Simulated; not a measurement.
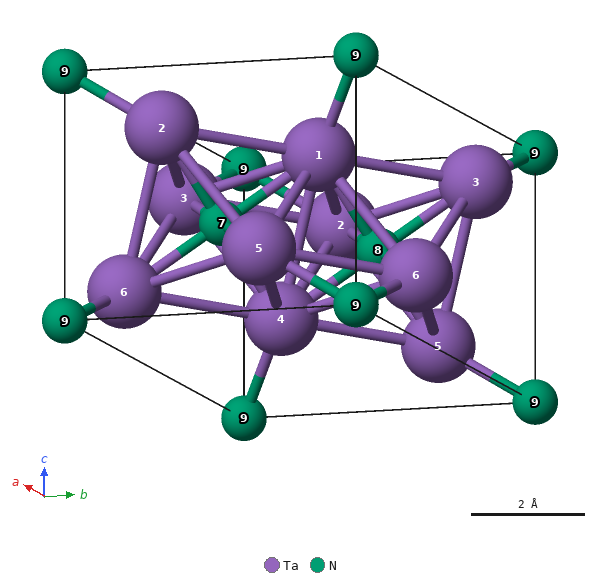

**Figure 1.** The structure as given in the input (ball-and-stick view of the cell of the calculation, seen at an oblique angle; atoms are numbered from 1 in the order of the input). An atom can appear more than once, as a periodic image. Near neighbours in the periodic cell (some may lie outside the picture): Ta has 3 N at 2.12 to 2.14 Å and 12 Ta at 2.98 to 3.02 Å; N has 6 Ta at 2.12 to 2.14 Å.

Single-point calculation, with input and output: Ta2N

- system: Ta2N (9 atoms in the cell)
- method: DFT LDA, scalar-relativistic, plane waves, PAW

The structure derives from a Materials Project entry. The run did not end well. It belongs to a series of runs on one base structure; here: independent-particle dielectric function. Figures and captions count atoms from 1; the log counts them from 0 in places.

## The input
```yaml
crystal:
  lattice:
    - [5.2289405949, 0.0, 0.0]
    - [-2.6144702974, 4.5283953901, 0.0]
    - [0.0, 0.0, 4.8859305182]
  atoms:
    - { symbol: Ta, position: [0.6669978863, 0.6669978863, 0.7525760539] }
    - { symbol: Ta, position: [0.0, 0.3330021137, 0.7525760539] }
    - { symbol: Ta, position: [0.3330021137, 0.0, 0.7525760539] }
    - { symbol: Ta, position: [0.3330021137, 0.3330021137, 0.2474239461] }
    - { symbol: Ta, position: [0.0, 0.6669978863, 0.2474239461] }
    - { symbol: Ta, position: [0.6669978863, 0.0, 0.2474239461] }
    - { symbol: "N", position: [0.6666666667, 0.3333333333, 0.5] }
    - { symbol: "N", position: [0.3333333333, 0.6666666667, 0.5] }
    - { symbol: "N", position: [0.0, 0.0, 0.0] }
basis:
  ecutwfc: 420
kpoints:
  mp_grid: { grid: [12, 12, 8] }
hamiltonian:
  xc: lda
scf:
  occupations: { method: fermi_dirac, width: 0.15 }
  n_extra_bands: 36
output:
  eigenvalues: true
  optics: { e_range: [0, 14], sigma: 0.1, nscf_kmesh: { grid: [12, 12, 12] } }
checkpoint:
  read: start.run
  write: ck
  compress: false
  write_wavefunctions: false
  write_every: 100000
```

Run as:
```bash
dft run input.yaml --threads 2 --pin off --max-ram 6144MiB --backend cpu --events-out ev --progress --plain --runs-dir out
```

## Output
```
scf.n_extra_bands = 36 over 47 filled bands (N_el = 93.0): the run solves 83 bands
Engine: dft, x86_64-unknown-linux-gnu
Pseudopotentials: kind: paw
Pseudopotential: Ta, paw, valence charge 13, recommended cutoff 420 eV (normal), Ta.paw
Pseudopotential: N, paw, valence charge 5, recommended cutoff 420 eV (normal), N.paw
Functional definition: SPW92
  exchange = slater_x
  correlation = pw_c
Crystal: 9 atoms, lattice volume = 115.693 Å³
Basis set: ecut = 420 eV, 2255 PW (Γ)
Bands: 83, of which v1, the nominal top of the filled ones, is band 47 counted from 1 (46 counted from 0)
Symmetry: 12 space group operations
Space group: P-31m (ITA 162), of the structure as read, at distance tolerance 4.9e-5 Å
k-points: 131 of 1152
Non-local potential: Ta, projectors of the file, l = 0: 3, l = 1: 2, l = 2: 2, l = 3: 1
Non-local potential: N, projectors of the file, l = 0: 2, l = 1: 2, l = 2: 1
PAW form: soft (Blöchl's): semilocal exchange-correlation on the pseudo side does not see the compensation charge
PAW frozen core: Ta, regenerated for the run's functional, and the local potential with it (the file was generated under x = pbe(κ = 0.804, μ = 0.2195149727645171), c = pbe(β = 0.06672455060314922))
PAW frozen core: N, regenerated for the run's functional, and the local potential with it (the file was generated under x = pbe(κ = 0.804, μ = 0.2195149727645171), c = pbe(β = 0.06672455060314922))
PAW one-centre angular grid: Ta, 590 points (default); XC on 64 Gauss nodes
PAW one-centre angular grid: N, 110 points (default); XC on 64 Gauss nodes
Initial density: read from a saved state, or passed on in memory by an earlier SCF of this step, an earlier step, the calling program or the single point that the run made first
Initial wavefunctions: pseudopotential atomic-orbital guess
Functional: x = slater, c = lda
iter 1 solved again at ethr=1.21e-7 eV; its pass at ethr=3.10e-3 eV (dr2=1.12e-4 eV) is discarded
SCF iter   1: F=—  HF=-59227.244273 eV  |F-HF|=—  |Δ(HF+E_count)|=         —  Δρ=6.89e-7  dr2=3.82e-10  ethr=1.21e-7  ⟨swp⟩=3.0  Hψ=72116  notcnv=0
eigensolver tolerance schedule: the retry pair's looser diagonalisation over-reported the residual by 293305.23 of it (diagonalisation noise at an unbounded share of the residual, at the tolerance the schedule requests for it); recorded, not acted on — ethr = c·dr2/N_el stays at c = 1.0e-1
preconditioner: auto → Kerker (q_TF=auto, 2.631 Å⁻¹)  [metal: Δε(μ)=0.015 eV  Ē_g=13.122 eV  σ=0.150 eV  W_gap=0.03  n_scr=28 (ndim 8)  ℏωp=23.2 eV  f_vac=0.000  D(μ)=3.22/eV (n_scr^D=20)]
SCF iter   2: F=—  HF=-59227.244272 eV  |F-HF|=—  |Δ(HF+E_count)|=   7.47e-7  Δρ=3.26e-7  dr2=7.85e-11  ethr=1.00e-12  ⟨swp⟩=3.9  Hψ=24089  notcnv=0
SCF iter   3: F=—  HF=-59227.244272 eV  |F-HF|=—  |Δ(HF+E_count)|=  1.46e-11  Δρ=2.18e-7  dr2=3.61e-11  ethr=1.00e-12  ⟨swp⟩=1.0  Hψ=10873  notcnv=0
iter 4 did not close the SCF: its close was put off for the readings that it lacked (scf_convergence_deferred on its scf_iter line)
SCF iter   4: F=-59227.244272 eV  HF=-59227.244272 eV  |F-HF|=1.46e-11  |Δ(HF+E_count)|=  7.28e-12  Δρ=1.09e-7  dr2=9.86e-12  ethr=1.00e-12  ⟨swp⟩=1.0  Hψ=10873  notcnv=0
iter 5 did not close the SCF: its close was put off for the readings that it lacked (scf_convergence_deferred on its scf_iter line)
SCF iter   5: F=-59227.244272 eV  HF=-59227.244272 eV  |F-HF|=7.28e-12  |Δ(HF+E_count)|=  5.82e-11  Δρ=8.41e-8  dr2=5.89e-12  ethr=1.00e-12  ⟨swp⟩=1.0  Hψ=10873  notcnv=0
iter 6 did not close the SCF: its close was put off for the readings that it lacked (scf_convergence_deferred on its scf_iter line)
SCF iter   6: F=-59227.244272 eV  HF=-59227.244272 eV  |F-HF|=7.28e-12  |Δ(HF+E_count)|=  2.91e-11  Δρ=5.41e-8  dr2=2.32e-12  ethr=1.00e-12  ⟨swp⟩=1.0  Hψ=10873  notcnv=0
iter 7 did not close the SCF: its close was put off for the readings that it lacked (scf_convergence_deferred on its scf_iter line)
SCF iter   7: F=-59227.244272 eV  HF=-59227.244272 eV  |F-HF|=0.00e0  |Δ(HF+E_count)|=    0.00e0  Δρ=2.24e-8  dr2=3.91e-13  ethr=1.00e-12  ⟨swp⟩=1.0  Hψ=10873  notcnv=0
SCF iter   8: F=-59227.244272 eV  HF=-59227.244272 eV  |F-HF|=0.00e0  |Δ(HF+E_count)|=    0.00e0  Δρ=1.16e-8  dr2=1.08e-13  ethr=1.00e-12  ⟨swp⟩=1.6  Hψ=23799  notcnv=0
SCF 1 converged in 8 iterations: F = -59227.244272 eV  dr2 = 1.08e-13
  greatest PAW one-centre occupation: 1.000 electrons in one spin orbital (limit 2), on the Ta atom at site 4 (counted from 0), in its partial waves of l = 0
```

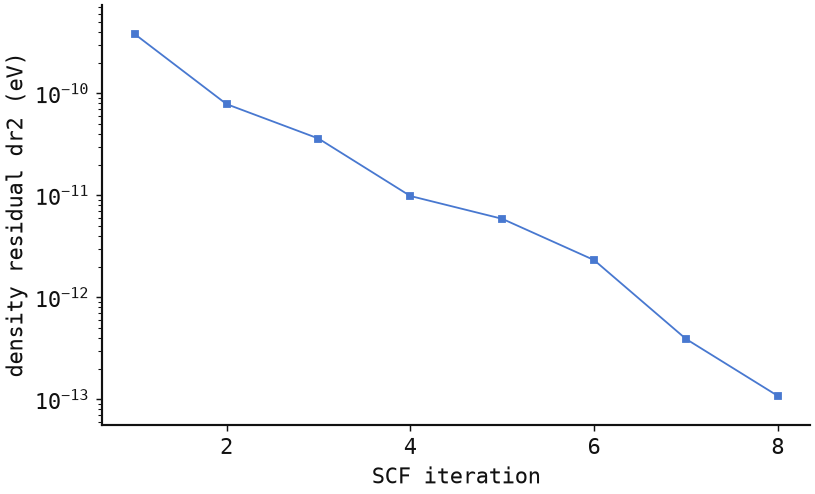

**Figure 2.** Convergence of the self-consistent field: density residual dr2 against the SCF iteration. The residual falls at every step. The field converged; the run failed or was cut off later.

```
NSCF: frozen V_eff on 193 k-points
Optics k sum: 0 of 193 k-points
Optics k sum: 10 of 193 k-points
Optics k sum: 20 of 193 k-points
Optics k sum: 29 of 193 k-points
Optics k sum: 39 of 193 k-points
Optics k sum: 49 of 193 k-points
Optics k sum: 58 of 193 k-points
Optics k sum: 68 of 193 k-points
Optics k sum: 78 of 193 k-points
Optics k sum: 87 of 193 k-points
Optics k sum: 97 of 193 k-points
Optics k sum: 107 of 193 k-points
Optics k sum: 116 of 193 k-points
Optics k sum: 126 of 193 k-points
Optics k sum: 136 of 193 k-points
Optics k sum: 145 of 193 k-points
WARN: the run was ended behind the SCF: a stop after 145 completed k-points of the optical sum inside the mesh's cells. The result of record stands; what else was asked for is given out only as far as it was finished by then, or is formed of that. The run will not end as completed
SCF converged after 8 iterations
Free energy (F): -59227.244272 eV
Harris-Foulkes:  -59227.244272 eV  (|F-HF|=0.00e0)
Internal energy: -59227.001955 eV  (E = F + TS)
E sigma→0 (E₀):  -59227.123113 eV
Entropy (-TS):   -0.242318 eV (-26.924 meV/atom)
Fermi energy:    20.280031 eV
--- Per-component energies (eV) ---
  E_band       = -459.398210
  E_kinetic    = 2611.346167
  E_local      = -3551.570614  (includes V_loc(G=0)·N_el)
  E_nonlocal   = 263.431388
  E_hartree    = 1227.290372
  E_xc         = -1488.124557
  E_vxc        = -1463.545174  (∫ρ·V_xc dr)
  E_paw        = -49251.188574  (= ΣΔE_a)
  E_vpaw       = -773.642043  (= ΣTr[D̂ρ^β])
  E_aug_tail   = 0.001300  (compensation charges beyond the density's cutoff)
  E_ewald      = -9039.980987
  E_core_change = 1.793549  (= ΣΔE_core)
  E_smearing   = -0.242318  (= −TS)
  E_closure    = -0.000000  (closes the sum)
  Σ components = -59227.244272   (vs F -59227.244272, Δ=0.00e0)
--- Band table (eV; the first three rows and the last of 131) ---
  k-point 0: bands = ["-47.9658", "-47.8772", "-47.8604", "-47.8604", "-47.8598", "-47.8598", "-15.3836", "-14.9503", "-14.7585", "-14.7585", "-14.7436", "-14.7436", "-14.7044", "-14.6018", "-14.5642", "-14.4563", "-14.4563", "-14.4404", "-14.4404", "-14.1446", "-14.1446", "-14.0304", "-14.0304", "-13.9869", "2.4943", "4.0250", "4.7297", "11.5273", "12.9588", "12.9588", "13.1977", "13.1977", "13.8922", "13.8922", "13.9979", "14.2498", "14.3257", "17.0743", "17.6000", "17.6000", "18.2792", "18.2792", "18.7427", "19.4085", "19.8086", "19.8086", "19.9174", "20.1570", "20.1570", "21.0149", "21.0149", "22.1018", "22.1018", "23.3134", "23.5212", "23.9671", "23.9671", "24.1058", "24.1058", "24.4931", "24.6429", "24.6429", "25.1060", "26.0722", "26.4791", "26.6063", "26.6063", "28.0926", "29.8064", "29.8064", "30.0813", "30.0813", "30.1109", "31.3307", "31.8614", "32.9358", "32.9358", "32.9901", "32.9901", "33.1780", "33.3530", "34.1323", "34.1323"]
  k-point 1: bands = ["-47.9624", "-47.8806", "-47.8607", "-47.8607", "-47.8595", "-47.8595", "-15.3492", "-14.9368", "-14.8643", "-14.8643", "-14.6870", "-14.6705", "-14.6705", "-14.6235", "-14.5788", "-14.5057", "-14.5057", "-14.3623", "-14.3623", "-14.1360", "-14.1360", "-14.0308", "-14.0308", "-14.0256", "2.5800", "4.0327", "4.6461", "11.5839", "12.4871", "12.4871", "13.5685", "13.5685", "13.8344", "13.9693", "13.9693", "13.9771", "14.8404", "17.1622", "17.6833", "17.6833", "18.2709", "18.2709", "18.6713", "19.2936", "19.5540", "19.5540", "19.8918", "20.3827", "20.3827", "21.2487", "21.2487", "22.0241", "22.0241", "22.8846", "23.5734", "23.8790", "23.8790", "24.1017", "24.1017", "24.7249", "24.7497", "24.7497", "24.7870", "25.8210", "26.5046", "26.5046", "26.9925", "27.9288", "29.2523", "29.2523", "30.2329", "30.2329", "30.4749", "30.4767", "32.2535", "32.2535", "32.3317", "33.0279", "33.0279", "33.2268", "34.4553", "34.6294", "34.6294"]
  k-point 2: bands = ["-47.9529", "-47.8902", "-47.8611", "-47.8611", "-47.8592", "-47.8592", "-15.2521", "-14.9638", "-14.9638", "-14.8984", "-14.6960", "-14.6941", "-14.6941", "-14.6270", "-14.6200", "-14.4636", "-14.4636", "-14.2936", "-14.2936", "-14.1306", "-14.1158", "-14.1158", "-14.0288", "-14.0288", "2.8224", "4.0512", "4.4086", "11.7400", "12.0105", "12.0105", "13.4453", "13.5793", "13.5793", "13.9276", "14.3811", "14.3811", "15.5311", "17.3988", "17.8496", "17.8496", "18.3073", "18.3073", "18.5145", "18.9864", "19.2221", "19.2221", "19.6669", "20.7078", "20.7078", "21.7427", "21.7427", "21.9862", "21.9862", "22.1039", "23.4366", "23.4366", "23.7530", "24.1228", "24.1228", "24.3300", "25.0185", "25.0185", "25.3007", "25.6917", "26.2881", "26.2881", "26.8552", "27.5497", "28.5548", "28.5548", "30.0759", "30.0759", "30.4735", "31.3091", "31.4082", "31.4082", "32.0903", "33.0473", "33.0473", "34.0632", "34.9162", "35.0974", "35.4584"]
  k-point 130: bands = ["-47.9043", "-47.9043", "-47.9043", "-47.8577", "-47.8567", "-47.8567", "-15.0950", "-15.0950", "-15.0169", "-14.7848", "-14.6834", "-14.6834", "-14.6610", "-14.6610", "-14.6335", "-14.4141", "-14.3465", "-14.3465", "-14.2934", "-14.2934", "-14.2004", "-14.0836", "-14.0307", "-14.0307", "3.7510", "3.7510", "3.8034", "11.7080", "11.9504", "11.9504", "13.4892", "13.4892", "14.0507", "14.2077", "14.4651", "14.4651", "16.0410", "16.4187", "16.4187", "16.7966", "17.3686", "17.3686", "18.4446", "18.4446", "18.8198", "20.3643", "20.3643", "21.0471", "22.0463", "22.4913", "22.4913", "22.9409", "22.9409", "23.0198", "23.8311", "23.8311", "23.9152", "24.0751", "24.0751", "24.7888", "25.0379", "25.0379", "25.0870", "25.1403", "25.1403", "26.0720", "27.0041", "27.0041", "27.0167", "28.6043", "29.8398", "29.8398", "29.8709", "31.2426", "31.2426", "32.6601", "32.6601", "34.5090", "34.8804", "34.8804", "34.9810", "35.3266", "35.4888"]
Error: SIGTERM received: cancelled by the caller after 145 completed k-points of the optical sum inside the mesh's cells, in an analysis behind the self-consistent cycle: that cycle's result was reported, and what else the deck asks for behind it is given out only as far as it was finished by then, or is formed of that: a resume of the run directory makes the rest
```

## Outcome

| quantity | value |
| --- | --- |
| outcome | stopped at the time limit |
| space group (tolerance 0.01 Å) | P-31m (162) |
| electrons treated | 93 |
| free energy | −59227.2443 eV |
| Fermi energy | 20.280 eV |
| hardware | 2 threads of Intel Xeon (Sapphire Rapids), 192 GiB of memory available, shared host |
| wall time | 22 min (CPU time 30 min) |
| peak memory | 3.8 GiB |

The run was cut off by its time limit, so the output is incomplete. Results are sensitive to the k-point mesh. Warnings of the run: an analysis step after the SCF failed.
